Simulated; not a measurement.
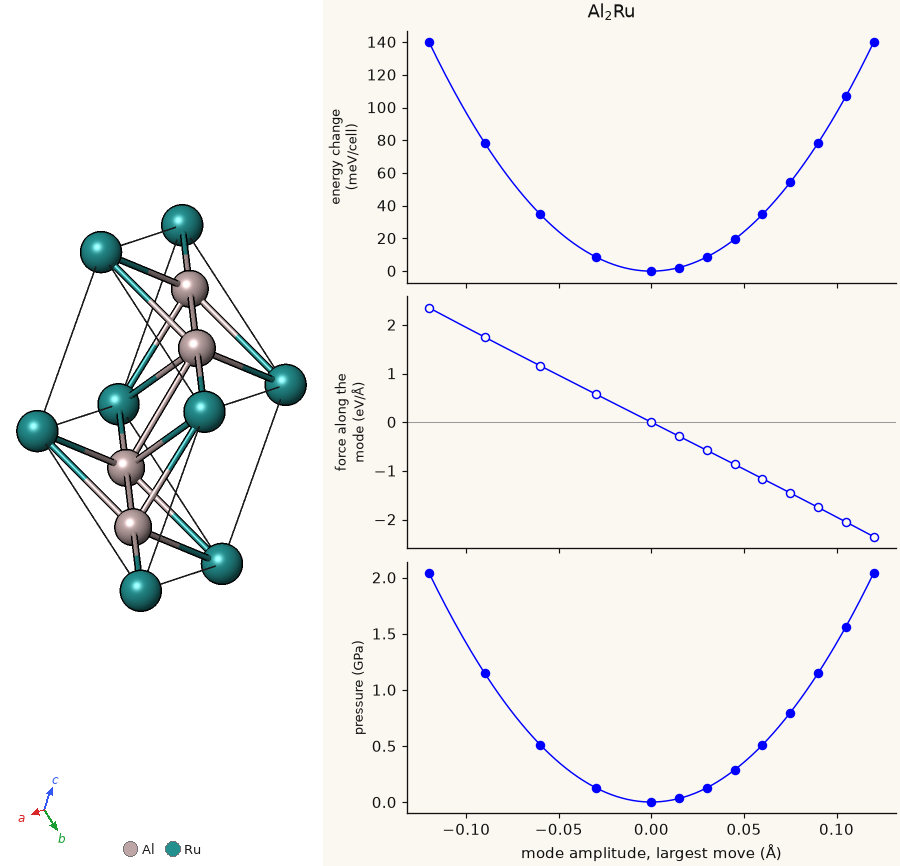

How it was computed, with an electronic-structure code: a normal mode of the cell frozen into a crystal at growing amplitude, by plane-wave density functional theory with PAW datasets, free energies less that of the undisturbed cell, pressure positive in compression; scalar-relativistic. Level: PBEsol, no spin polarisation.

- wave cutoff: 420 eV
- k mesh: 22×22×22
- occupations: Gaussian
- smearing width: 0.15 eV
- k shift: (0, 0, 0) (mesh steps)
- start: relaxed

Starting cell:
```
CELL_PARAMETERS angstrom
-1.56068 1.56068 4.21155
1.56068 -1.56068 4.21155
1.56068 1.56068 -4.21155
ATOMIC_POSITIONS crystal
Al 0.65908 0.65908 0.00000
Al 0.34092 0.34092 0.00000
Ru 0.00000 0.00000 0.00000
```

Displacement pattern for amplitude 1 (x, y, z for each atom, in the order of the cell):
| atom | x | y | z |
| --- | --- | --- | --- |
| Al1 | 0.00 | 0.00 | −1.00 |
| Al2 | 0.00 | 0.00 | −1.00 |
| Ru3 | 0.00 | 0.00 | 0.53 |

Caption: Energy change, force along the mode and pressure against mode amplitude for Al₂Ru, space group I4/mmm (No. 139). The cell is drawn beside the plot.

The points at mode amplitude −0.09, −0.03, 0.06 and 0.12 follow from computed ones by symmetry.

The energy rises on both sides of the starting structure, which is therefore the lowest of these points. The energy change is 139.8 meV/cell at mode amplitude −0.120 Å and 139.8 meV/cell at 0.120 Å; the lowest computed point is at mode amplitude 0.000 Å (0.0 meV/cell), in a single well. The force along the mode falls from 2.35 eV/Å at mode amplitude −0.120 Å to −2.35 eV/Å at 0.120 Å, and changes sign near 0.000 Å. The pressure goes from 2.039 GPa at mode amplitude −0.120 Å to 2.039 GPa at 0.120 Å, not monotonically, with a low of 0.003 GPa at 0.000 Å. The harmonic force constant k (E = k x²/2 near the start) is 19.2 eV/Å².

Cost: 9 of the runs behind this (PBEsol single point; inputs of 3 atoms) took 9.6 to 29 s of wall time each (median 16 s), on 2 threads of Intel Xeon Platinum 8488C (Sapphire Rapids). Launch command: `dft run input.yaml --threads 2 --pin off --max-ram 5120MiB --backend cpu --events-out ev --progress --plain --runs-dir out`. The hosts were shared, and the program was a development build.
